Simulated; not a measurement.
A series of calculations on CsI

**1. Relaxation**

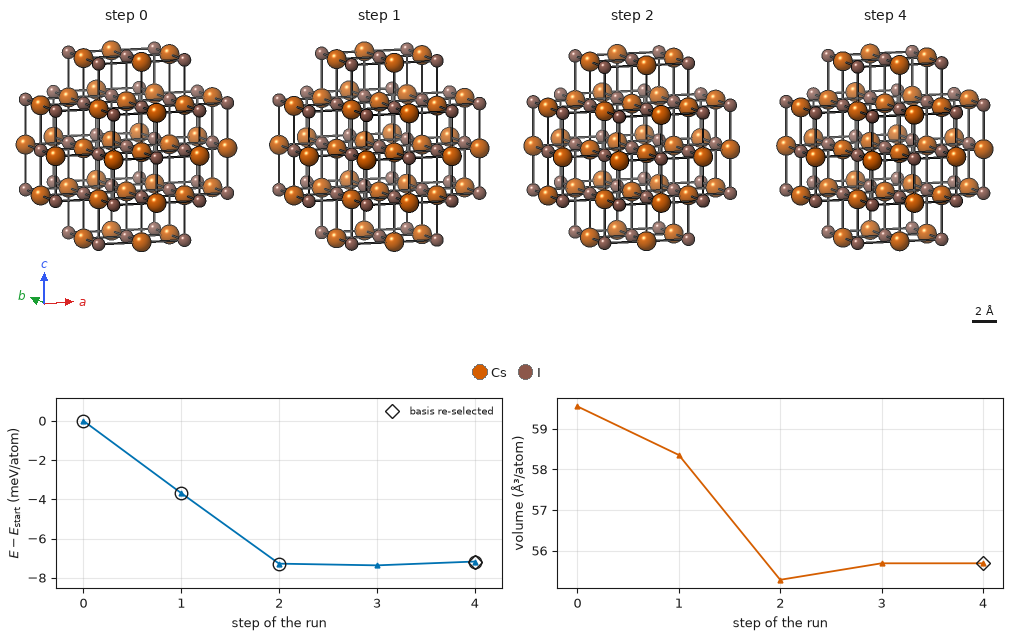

Frames of a relaxation of solid CsI (set up in Fm-3m), marked on the history of the run. A ball-and-stick model of the conventional cell (4 times the calculation's cell), seen slightly off an axis. Lengths and directions refer to the drawn axes.

Theory: DFT PBEsol, scalar-relativistic, plane waves, PAW. (plane-wave cutoff 420 eV; k-point mesh 6 × 6 × 6; occupations gaussian; smearing width 0.02 eV; no spin polarisation; cell and atoms relaxed; force threshold 0.005 eV/Å; at most 80 steps)

Describe the path.

Answer. After 3 accepted moves (4 points after the start) the energy has fallen by 7.2 meV per atom. All forces vanish by symmetry, so only the cell relaxes. Pressure: −0.56 GPa at the start and 0.01 GPa at the end. At 1 point the geometry stayed and the basis and grid were re-selected for the new cell (energy shift of 0.2 meV per atom at most each time). The atoms keep their places relative to the cell (all moves are under 0.005 Å). The drawn cell changes as follows: a = b = c 7.810 → 7.638 Å (−2.2 %); the volume changes by −6.5 %. Among the contacts that change: Cs–I 3.905 → 3.819 Å. The space group stays Fm-3m (No. 225). The run took roughly 13 core-seconds on a shared host. From step 0 to 1: volume −2.0 %, energy −3.7 meV per atom. From step 1 to 2: volume −5.3 %, energy −3.6 meV per atom. From step 2 to 4: volume +0.7 %, energy +0.1 meV per atom.

```csv
step,"E − E(0), meV/atom","pressure, GPa","volume, Å³/atom",note
0,0.00,-0.56,59.551,
1,-3.68,-0.41,58.356,
2,-7.28,0.08,55.284,
3,-7.37,0.00,55.690,
4,-7.17,0.01,55.690,"same geometry, new basis"
```

**2. Relaxation**

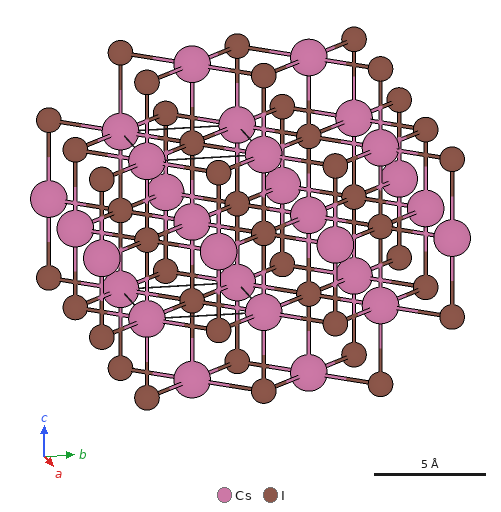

This is the input geometry for a relaxation of crystalline CsI (set up in I4/mmm). The picture is a ball-and-stick view of the cell of the calculation, repeated 1 × 2 × 1 with one cell outlined, seen slightly off an axis.

Case: uniaxial strain along c of -3.0 %; a, b and atoms relaxed.

Theory: DFT PBEsol, scalar-relativistic, plane waves, PAW.

The input:
```yaml
crystal:
  lattice:
    - [3.8474360541, 3.8474360541, 0.0]
    - [-3.8474360541, 3.8474360541, 0.0]
    - [0.0, 0.0, 7.4084624764]
  atoms:
    - { symbol: Cs, position: [0.0, 0.0, 0.0] }
    - { symbol: Cs, position: [0.5, 0.5, 0.5] }
    - { symbol: I, position: [0.5, 0.5, 0.0] }
    - { symbol: I, position: [0.0, 0.0, 0.5] }
basis:
  ecutwfc: 420
kpoints:
  mp_grid: { grid: [4, 4, 4] }
hamiltonian:
  xc: pbesol
scf:
  occupations: { method: gaussian, width: 0.02 }
output:
  forces: true
  stress: true
  eigenvalues: true
relax:
  adjacent_minimum: "off"
  f_tol: 0.008
  max_steps: 40
  cell: { stress_tol: 0.015, fix: [c, angles] }
```

Launched with:
```bash
dft run input.yaml --threads 1 --pin off --max-ram 1331MiB --backend cpu --events-out ev --progress --plain --runs-dir out
```

> What does the optimiser find from here?

The atoms keep their places relative to the cell (all moves are under 0.005 Å). The volume changes by −0.9 %, with a = b 5.441 → 5.417 Å (−0.4 %), c unchanged at 7.408 Å. Near-neighbour distances that change, for instance: Cs1–I3 3.847 → 3.831 Å. The space group stays I4/mmm (No. 139). Over 2 accepted moves (3 points after the start) the energy falls by 0.6 meV per cell of the calculation. All forces vanish by symmetry, so only the cell relaxes. The pressure goes from 0.23 to 0.31 GPa. The SCF was repeated once at an unchanged geometry on a basis and grid sized afresh for the cell, which shifted the energy by 0.1 meV per cell of the calculation at most.

**3. Scan**

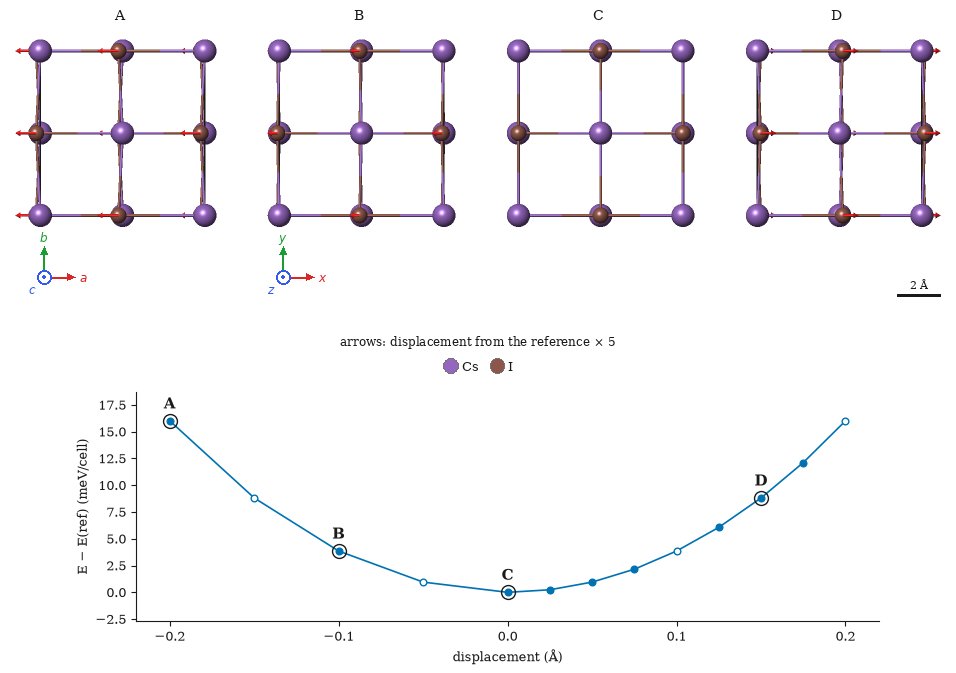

Energy scan for solid CsI (Fm-3m), in which the whole I sublattice is shifted rigidly, along Cartesian [1 0 0], all else fixed. The lettered frames are marked on the plot. Hollow markers are points alike by symmetry, not computed again. Style: ball-and-stick. Shown: the conventional cell (4 times the calculation's cell), along the c axis. Red arrows: displacements from the reference. Lengths and directions refer to the drawn axes.

All numbers below come from DFT PBE, scalar-relativistic, plane waves, PAW. (plane-wave cutoff 420 eV; k-point mesh 6 × 6 × 6; occupations gaussian; smearing width 0.05 eV; no spin polarisation). Energies (free energies at the smearing named) are counted from the cell as listed in its source, which wasn't relaxed.

What does the scan show?

The lowest computed point lies at the displacement 0.00 Å (0.0 meV/cell). At the ends of the scan the energy is 16.0 meV/cell (−0.20 Å) and 16.0 meV/cell (0.20 Å). The curvature at zero is about 0.76 eV/Å² per cell. The well is symmetric. At the highest point the shortest interatomic distance is 3.71 Å, against 3.90 Å in the reference. The distortion takes the space group from Fm-3m to I4mm.
